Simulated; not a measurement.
HfS (space group P-6m2, No. 187): the end point of a relaxation with the program, DFT PBE, scalar-relativistic, plane waves, PAW.

```cif
data_structure
_symmetry_space_group_name_H-M 'P-6m2'
_symmetry_Int_Tables_number 187
_cell_length_a 3.3978
_cell_length_b 3.3978
_cell_length_c 3.4522
_cell_angle_alpha 90.000
_cell_angle_beta 90.000
_cell_angle_gamma 120.000
_cell_volume 34.52
loop_
_atom_site_label
_atom_site_type_symbol
_atom_site_symmetry_multiplicity
_atom_site_Wyckoff_symbol
_atom_site_fract_x
_atom_site_fract_y
_atom_site_fract_z
_atom_site_occupancy
Hf1 Hf 1 a 0.00000 0.00000 0.00000 1
S1 S 1 f 0.66667 0.33333 0.50000 1
```

Describe the stacking along c, with columns A (0, 0), B (1/3, 2/3), C (2/3, 1/3) of the hexagonal mesh.

Hf(A) – S(C) (two layers in 3.45 Å).

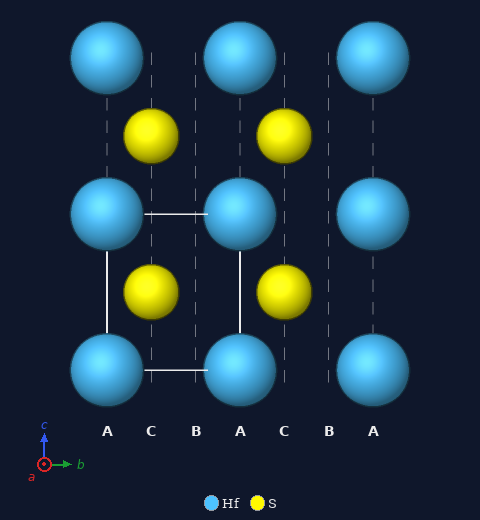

The picture looks along a close-packed row of the hexagonal mesh; c points upwards. The dashed lines mark the three columns A (0, 0), B (1/3, 2/3) and C (2/3, 1/3). The sequence starts with the first layer at or above the cell's origin.

Run time: the PBE cell relaxation behind this (2 atoms in its input) took 97 s on one thread of Intel Xeon Platinum 8375C (Ice Lake), with a peak memory of 0.61 GiB. The host was shared, so the time is rough. The program was a development build.
